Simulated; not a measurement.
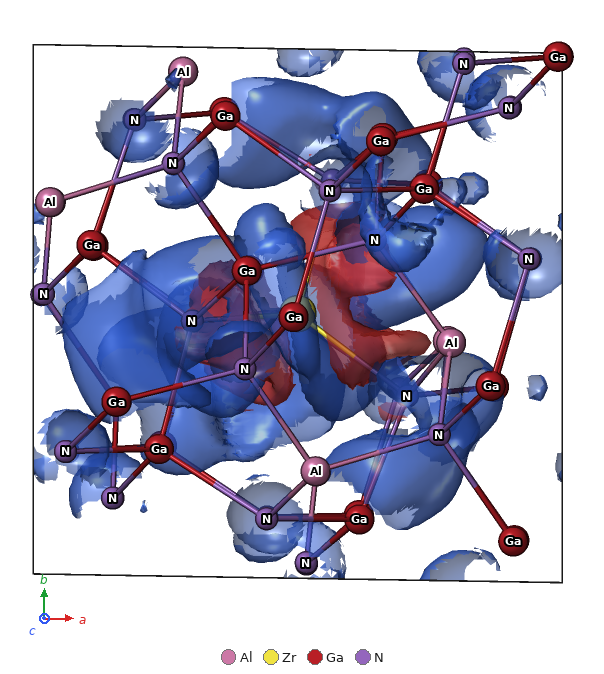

The picture shows: Zr on a gallium site in AlGa3N4 (64-site supercell, charge +1 at the neutral defect's positions). Change of density from the neutral defect, for each electron removed, positive where density is lost: blue surfaces at +0.003 and red ones at −0.003 1/Å³, in the supercell (defect at the centre) seen along the c axis (the regions close to the nuclei are left out). Cores are masked to 0.8 Å (Al), 1.0 Å (Zr), 0.8 Å (Ga) and 0.6 Å (N).

Host space group Pm; k mesh 2×2×1, Gaussian smearing of 0.05 eV; spin-polarised; the charge is compensated by a uniform background, with no correction for the cell's size. The host cell comes from a database of computed structures, not from a measurement. Periodic copies of the defect are only 8.2 Å apart, so its states may overlap. The defect started at one place with small seeded moments; other sites and spin states weren't tried.

All numbers below come from DFT PBE, scalar-relativistic, plane waves, PAW.

Core electrons are frozen (PAW), so the fields are smoothed inside the atomic spheres.

Question: Where does the charge come from or go?

Answer: The map is the change of the whole density, so it holds the host's screening as well as the carrier: about 15 % of it stands above the even share that like atoms far from the site hold, and about 20 % lies on the five atoms within 2.2 Å of the site, out of 64. The largest shares are on the Zr atom at the site (10 %). Shares are sums over atomic cells sized by the Bader volumes. The moment goes from 0.5 to 0.0 μB; a value that isn't whole means levels partly filled under the smearing. The neutral cell has no gap at its Fermi level: its highest electrons sit in a partly filled band, so moments needn't be whole; PBE's narrow gaps, its spreading of carriers and the small cell can add to this.

Run times: 3.9 min (charged defect), 9.2 s (perfect supercell) and 2.4 min (neutral defect), on 8 threads of Arm Neoverse V2 (shared host).
